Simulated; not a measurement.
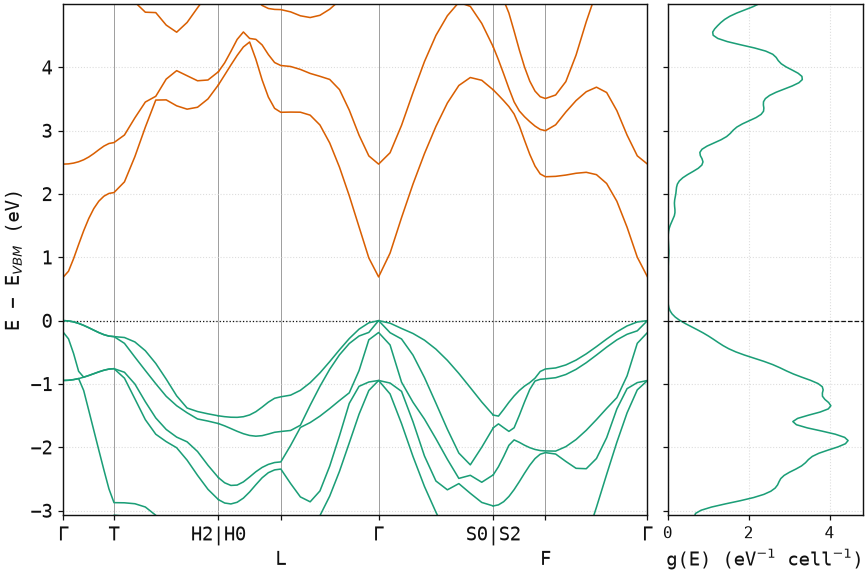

Band structure and density of states. Energies are counted from the top of the valence band. The curve is built from the levels of the k mesh with Gaussians 0.3 eV wide, which also blur the band edges.

Q: Which of these calculations gave it?
A. TiO2, space group Fm-3m (No. 225), 3 atoms in the cell, fluorite type; r2SCAN
B. ZnCdSe2, space group R3m, 4 atoms in the cell; PBE
C. MgSe, space group Fm-3m, 2 atoms in the cell, hydrostatic strain −5.6%; r2SCAN

A: B. The material is gapped. The gap along this path is 0.69 eV and direct: both edges lie at Γ. Two bands meet at the valence-band top at Γ: it is doubly degenerate (spin aside). The next level lies only 0.19 eV lower. The top valence band spans 1.5 eV and the lowest conduction band 3.7 eV. A rhombohedral lattice: the path Γ–T–H2|H0–L–Γ–S0|S2–F–Γ runs through the special points of its Brillouin zone.

Computed with an electronic-structure code: DFT, PBE, plane waves, PAW, no spin polarisation, 8×8×8 k mesh, 420 eV cutoff, Fermi-Dirac smearing of 0.02 eV.

Wall time of the runs: r2SCAN single point (2 runs, 2 to 3 atoms), 1.4 to 2.3 s each on 4 threads of Arm Neoverse N1; PBE band structure (4 atoms), 37 s on 2 threads (processor not recorded). The times give a sense of scale, and aren't a controlled comparison. Some hosts were shared, so the times are rough. The program was a development build.
